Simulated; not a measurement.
Bulk modulus against volume for 6 crystals of space group F-43m, calculated under PBE with the program, built-in PAW soft_1; the dashed line is the best power law.

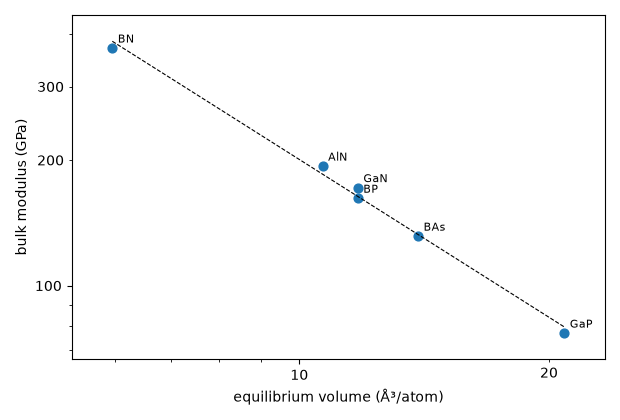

### What exponent does the line have, and which crystal lies farthest from it?

The line is B0 ∝ V0^(-1.26), with a root mean square miss of 3 %. GaN lies farthest (+5 %: 171.7 GPa at 11.77 Å³ an atom).

Time and hardware: 6 timed runs behind this (PBE equation of state) needed 6.1 to 11 s of wall time each (median 8.2 s), on one thread of Intel Xeon at 2.3 GHz. Shared hosts; development build.
